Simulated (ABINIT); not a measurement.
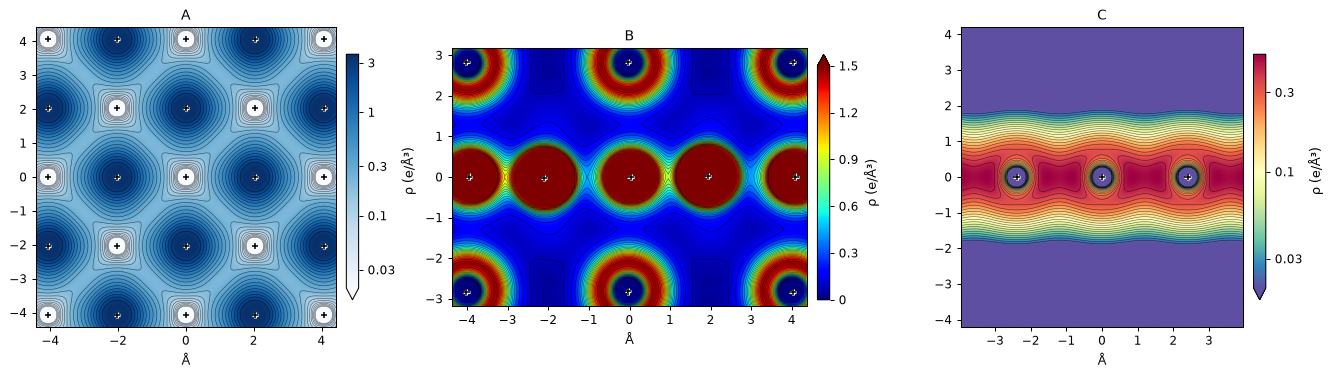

The valence charge density (pseudo) of 3 systems, each on a plane through atoms (crosses mark nuclei in the plane).

These are results of ABINIT, Kohn-Sham DFT of a periodic cell, PBE, JTH PAW PBE v2.0, not measurements.

System 1: AlN, the (100) plane of the conventional cell. Space group Fm-3m; a cell that goes back to a database of computed crystals (as listed there, or changed since), not necessarily the ambient phase.

System 2: BaTiO3, the (110) plane of the conventional cell. Space group P1; not relaxed (largest force 1.0 eV/Å); computed pressure about 4 GPa in this cell.

```xyz
10
Lattice="3.9998 0.0000 0.0000 0.0000 3.9998 0.0000 0.0000 0.0000 8.0360" Properties=species:S:1:pos:R:3 pbc="T T T"
Ba    3.9971    0.0060    0.0166
Ba    0.0027    3.9938    4.0014
Ti    1.9573    1.9913    1.9280
Ti    2.0425    2.0085    5.9634
O     2.0111    2.0083    0.0865
O     1.9887    1.9915    4.0600
O     2.0226    0.0067    2.0741
O     1.9772    3.9931    6.0824
O     0.0311    1.9987    2.1106
O     3.9687    2.0011    6.0460
```

System 3: Si, the (010) plane of the calculation cell, a cut from vacuum to vacuum. 

```
Si
1.0
     2.39932    0.00000    0.00000
     0.00000    2.41794    0.00000
     0.00000    0.00000   23.80000
Si
1
Direct
  0.50000 0.50000 0.29412
```

Q: Which map belongs to which system?

A: Panel A is system 1, AlN: the plane holds Al and N. Al–N (2.03 Å): ρ at the midpoint is about 0.51 e/Å³. Panel B is system 2, BaTiO3: the plane holds Ba, Ti and O. Ti–O (1.84 Å): ρ is about 1 e/Å³ halfway. Panel C is system 3, Si: the plane holds Si. Si–Si (2.40 Å): ρ is about 0.49 e/Å³ halfway.

Timing: 3 timed runs behind this took 8.2 s to 13 min of wall time each, on 1 to 4 threads or MPI ranks of Arm Neoverse N1 or Arm Neoverse V2. Launch command of the longest: `mpirun --bind-to none -np 4 abinit run.abi > log 2>&1`. The hosts were shared with other jobs, which can slow a run.
